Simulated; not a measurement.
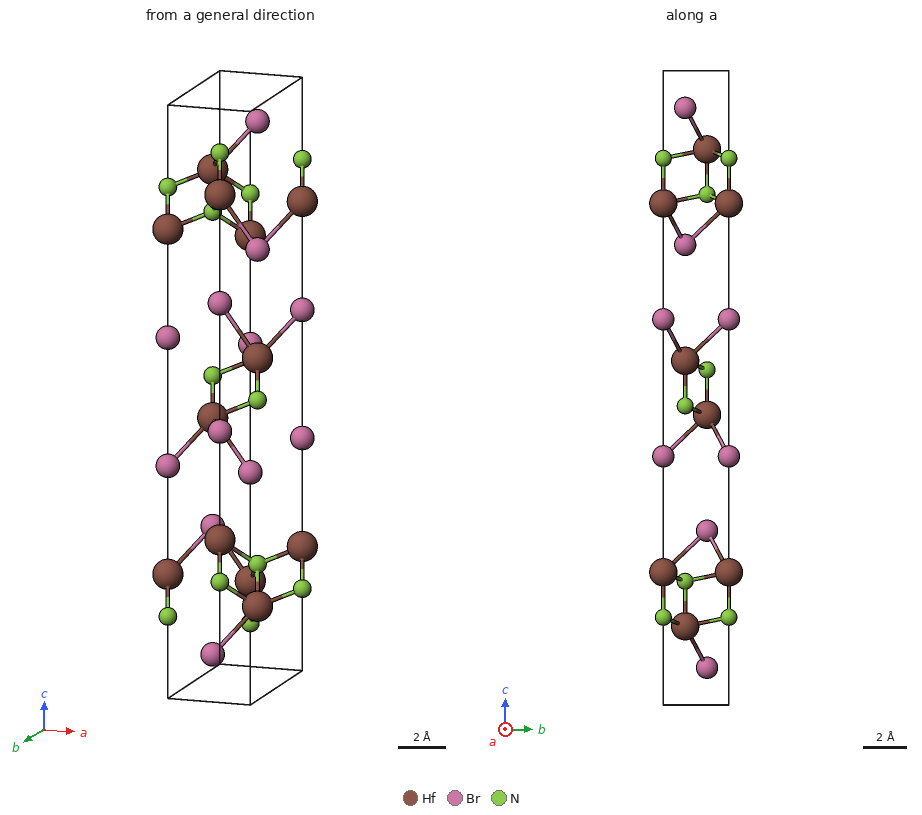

A ball-and-stick rendering, viewed from a general direction and along the a axis. Lines trace the edges of the conventional unit cell.

Cell dimensions are a = 3.605 Å, b = 3.605 Å, c = 30.197 Å, α = 90.00°, β = 90.00°, γ = 120.00°.

The bonds drawn are Br–Hf up to 3.62 Å, Hf–N up to 2.68 Å (cut-off distances).

### Find the formula by counting the atoms in the cell.

HfBrN. The cell holds 6 Hf, 6 Br, 6 N, counting shared atoms by their share.

### Give the crystal system and centring.

Rhombohedral (trigonal R) lattice; the crystal system is trigonal.

### State the space group and its number.

R-3m (No. 166), with Hf on 6c, Br on 6c and N on 6c.

### What does the coordination shell of N look like?

Each N has four Hf in a distorted tetrahedral arrangement at about 2.1 Å.

### What is the coordination of Br?

Each Br has three Hf in a trigonal pyramidal arrangement at about 2.9 Å.

It goes back to a structure listed in the Materials Project. Earlier steps of the study may have refined or changed the cell and positions. It was set up as input for a calculation with the program.
